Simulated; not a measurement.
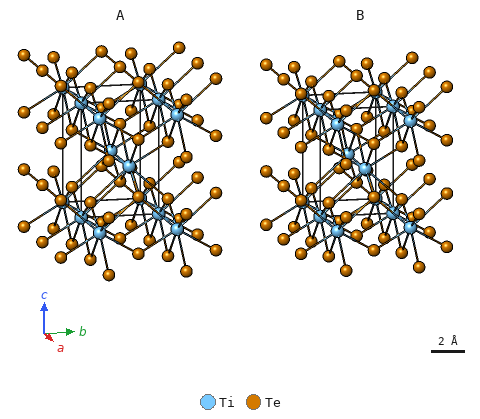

Two geometries of crystalline TiTe$_{2}$ (a generated structure, set up in P4_2/nmc) (coarse preliminary run), drawn at one scale. One is the start of a relaxation, the other its converged end. Style: ball-and-stick. Shown: the cell of the calculation, repeated 2 × 1 × 1 with one cell outlined, slightly off an axis.

Computed with DFT r2SCAN, scalar-relativistic, plane waves, PAW. Set-up: plane-wave cutoff 500 eV; k-point mesh 4 × 4 × 4; occupations gaussian; smearing width 0.1 eV; no spin polarisation; cell and atoms relaxed; force threshold 0.05 eV/Å; at most 60 steps.

### Which geometry has the lower energy?

Structure A is the relaxed one. Case: O → Te, Zr → Ti on all its sites, cell and atoms relaxed. The largest moves relative to the cell, 0.015 Å, are those of Te atoms. Ti stays in place. Cell: a = b 4.545 → 4.831 Å (+6.3 %), c 6.598 → 7.071 Å (+7.2 %). Volume +21.1 %. Near-neighbour distances that change, for instance: Te–Ti 3.028 → 3.220 Å, Te–Ti 2.617 → 2.796 Å. The space group stays P4_2/nmc (No. 137). Over 3 accepted moves (4 points after the start) the energy falls by 245 meV per atom. The largest force component goes from 0.45 to 0.0069 eV/Å. Pressure: 19.17 GPa at the start and 0.04 GPa at the end. The SCF was repeated once at an unchanged geometry on a basis and grid sized afresh for the cell, which shifted the energy by 1.7 meV per atom at most. Cost: 2.9 min on 1 thread of Intel(R) Xeon(R) Processor @ 2.50GHz (Skylake/Cascade Lake) (shared host), peak memory 0.82 GiB.
